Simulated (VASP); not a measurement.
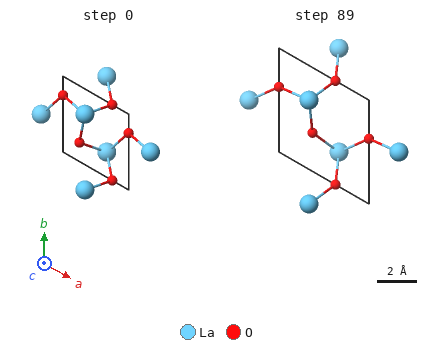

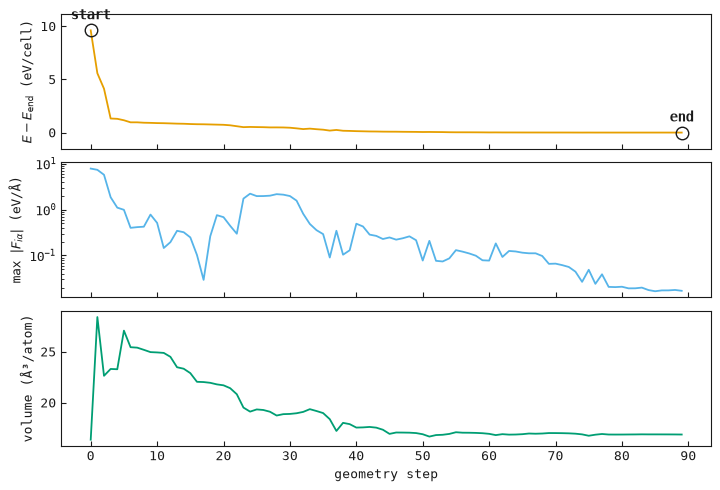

First and last geometry of a relaxation of a crystal of La$_{2}$O$_{3}$ (set up in P321), with the history of the run. Style: ball-and-stick. Shown: the cell of the calculation, along the c axis.

The run lets cell and atoms move.

Method: VASP, Kohn-Sham DFT of a periodic cell, PBE, VASP PAW PBE potentials, recommended.

Input file:
```
SYSTEM = La2O3
PREC = Accurate
ENCUT = 520
EDIFF = 1E-6
ISMEAR = 0
SIGMA = 0.1
LREAL = .False.
LASPH = .True.
NELM = 120
ALGO = Normal
ISIF = 3
LWAVE = .False.
LCHARG = .False.
GGA = PE
IBRION = 2
NSW = 90
EDIFFG = -0.01
```

Run as
```bash
cat potpaw_PBE.64/La/POTCAR potpaw_PBE.64/O/POTCAR > POTCAR
mpirun -np 1 vasp_std > vasp.out
```

### Did the run converge, and what did it change?

The relaxation stopped without meeting its thresholds, so the last structure isn't shown to be converged. The largest moves relative to the cell, 0.82 Å, are those of La atoms. By element the largest moves are La 0.82 Å, O 0.66 Å. The drawn cell changes as follows: a = b 3.930 → 5.387 Å (+37.1 %), c 6.120 → 3.358 Å (−45.1 %); the volume changes by +3.1 %. Some distances before and after: La–La 6.120 → 3.358 Å, La–O 4.829 → 2.404 Å, O–O 1.702 → 3.474 Å, La–La 3.809 → 3.111 Å. New near contacts form: La–O (4.83 → 2.40 Å). Among the angles between lasting bonds that change: La–O–La 125.4° → 146.3°. The space group stays P321 (No. 150). After 89 geometry steps the energy has fallen by 9.616 eV per cell of the calculation. The largest force component goes from 7.8 to 0.017 eV/Å. The pressure goes from 41.46 to −0.15 GPa.

Cost: the PBE cell relaxation behind this (5 atoms in its input) lasted 49 min of wall time on one MPI rank of Intel Xeon 6975P-C (Granite Rapids). The host was shared, so the time is rough.
